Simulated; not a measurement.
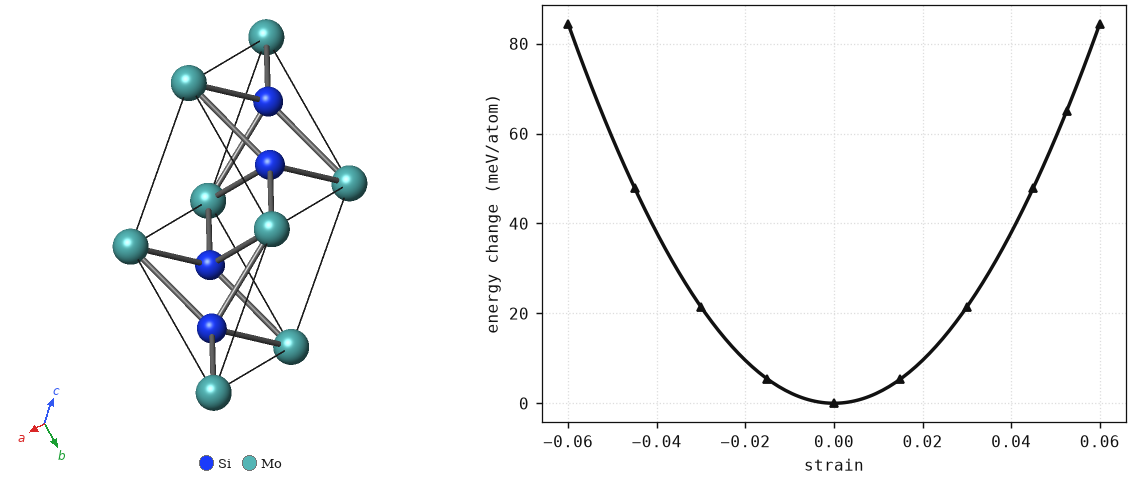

The picture above shows the energy change against strain for Si₂Mo, space group I4/mmm (No. 139). The cell is drawn beside the plot.

Structure:
```xyz
3
Lattice="-1.6084 1.6084 3.9365 1.6084 -1.6084 3.9365 1.6084 1.6084 -3.9365" Properties=species:S:1:pos:R:3 pbc="T T T"
Si    0.0000    0.0000    2.6382
Si    0.0000    0.0000    5.2348
Mo    0.0000    0.0000    0.0000
```

Computed with an electronic-structure code: homogeneous strain of a crystal along one Voigt pattern with engineering shear, fractional coordinates fixed, by plane-wave density functional theory with PAW datasets, free energies less that of the undisturbed cell; scalar-relativistic. Level: PBE, no spin polarisation.

wave cutoff 420 eV; k mesh 20×20×20; occupations Gaussian; smearing width 0.15 eV; k shift (0, 0, 0) (mesh steps); start relaxed; strain pattern (1, -1, 0, 0, 0, 0) (xx yy zz yz xz xy with engineering shear).

The points at strain −0.045, −0.015, 0.03 and 0.06 follow from computed ones by symmetry.

Question: Is the given structure stable along this path?

Answer: Yes: the energy rises on both sides of the starting structure, which is therefore a minimum along this path.

Cost: 6 of the runs behind this (PBE single point; inputs of 3 atoms) needed 17 to 39 s of wall time each (median 33 s), on one thread of Arm Neoverse V2. Launch command: `dft run input.yaml --threads 1 --pin off --max-ram 2560MiB --backend cpu --events-out ev --progress --plain --runs-dir out`. The hosts were shared, and the program was a development build.
